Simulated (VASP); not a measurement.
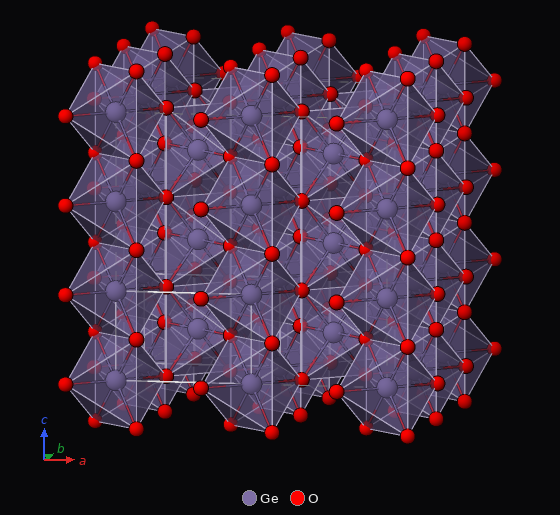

Polyhedra are drawn about Ge (bonds: Ge–O below 2.1 Å); other atoms are plain spheres.

System GeO2 (space group P4_2/mnm, No. 136); source of the atomic positions: an entry of the Crystallography Open Database, as set up for an electronic-structure calculation.

### What figure surrounds each Ge atom, and what does it share with the other drawn polyhedra?

Ge: GeO6 octahedron, sharing corners with eight neighbours and edges with two neighbours.

### How do these polyhedra hang together as a whole?

They form a three-dimensional framework of corner- and edge-sharing octahedra.

Time and hardware: the PBE single point behind this (6 atoms in its input) took 91 s of wall time on one MPI rank of Intel Xeon Platinum 8488C (Sapphire Rapids). The host was shared with other jobs, which can slow a run.
